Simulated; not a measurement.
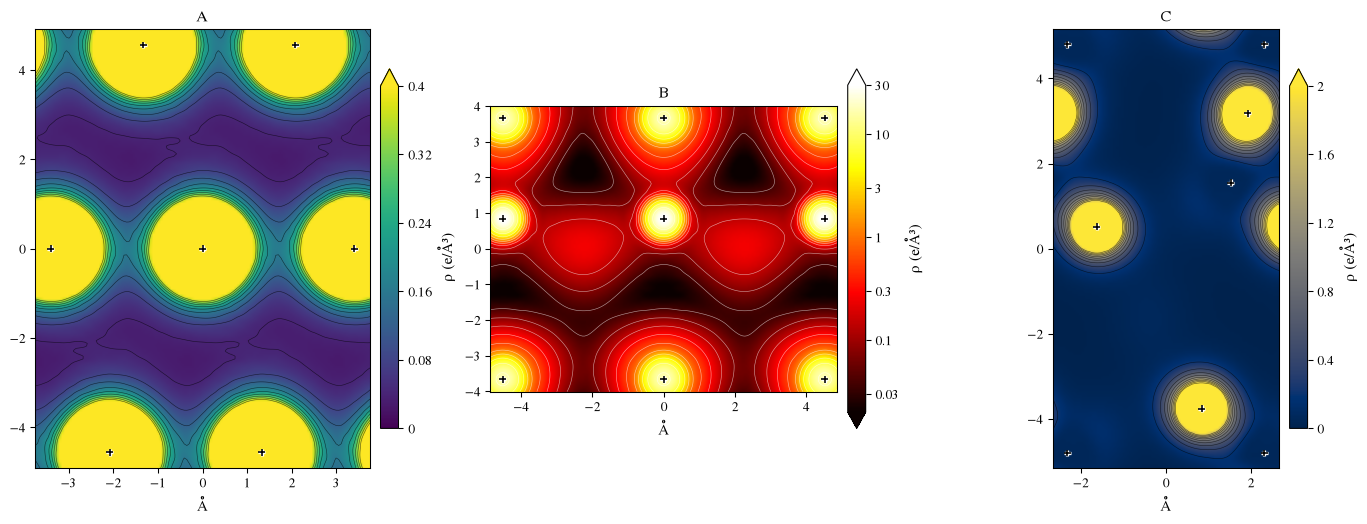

The valence charge density (pseudo) of 3 systems, each on a plane through atoms (crosses mark nuclei in the plane).

All numbers below come from Kohn-Sham DFT of a periodic cell, r2SCAN, built-in PAW.

System 1: Bi, the (110) plane of the conventional cell. Space group C2/m; a cell that goes back to a database of computed crystals (as listed there, or changed since), not necessarily the ambient phase; computed pressure about −3 GPa in this cell.

```
CELL_PARAMETERS angstrom
7.06901 0.00000 0.00000
0.00000 6.34760 0.00000
-1.27682 0.00000 3.15452
ATOMIC_POSITIONS crystal
Bi 0.25306 0.50000 0.85738
Bi 0.75306 0.00000 0.85738
Bi 0.24694 0.00000 0.14262
Bi 0.74694 0.50000 0.14262
```

System 2: MgTe, the (010) plane of the conventional cell. Space group P6₃mc.

```xyz
4
Lattice="4.5200 0.0000 0.0000 -2.2600 3.9144 0.0000 0.0000 0.0000 7.3300" Properties=species:S:1:pos:R:3 pbc="T T T"
Te    2.2600    1.3048    6.4870
Te    0.0000    2.6096    2.8220
Mg    2.2600    1.3048    3.6650
Mg    0.0000    2.6096    0.0000
```

System 3: Al2O3, the (001) plane of the conventional cell. Space group Pnnm; a cell that goes back to a database of computed crystals (as listed there, or changed since), not necessarily the ambient phase.

```
Al O
1.0
     4.62707    0.00000    0.00000
     0.00000    9.60904    0.00000
     0.00000    0.00000    2.99645
Al O
4 6
Cartesian
  0.3931 7.9831 0.0000
  4.2340 1.6259 0.0000
  2.7067 6.4305 1.4982
  1.9204 3.1786 1.4982
  2.3135 4.8045 1.4982
  1.2358 7.4700 1.4982
  1.0778 2.6655 0.0000
  3.5493 6.9436 0.0000
  0.0000 0.0000 0.0000
  3.3913 2.1391 1.4982
```

**Match each panel to its system.**

Panel A is system 1, Bi: the plane holds Bi. Bi–Bi (3.40 Å): ρ at the midpoint is about 0.17 e/Å³. Panel B is system 2, MgTe: the plane holds Te and Mg. Mg–Te (2.82 Å): ρ is about 0.3 e/Å³ halfway. Panel C is system 3, Al2O3: the plane holds Al and O. Al–O (1.67 Å): ρ at the midpoint is about 0.92 e/Å³.

Wall-clock times: r2SCAN single point (2 atoms), 29 s on 2 threads of Intel Xeon at 2.5 GHz (Skylake/Cascade Lake); r2SCAN band structure (4 atoms), 91 s on one thread of Intel Xeon at 2.3 GHz; r2SCAN cell relaxation (10 atoms), 4.3 min on 4 threads of Intel Xeon at 2.5 GHz (Skylake/Cascade Lake). Launch command of the longest: `dft run input.yaml --threads 4 --pin off --max-ram 11264MiB --backend cpu --events-out ev --progress --plain --runs-dir out`. This isn't a like-for-like benchmark. The hosts were shared, so the times are rough. The program was a development build.
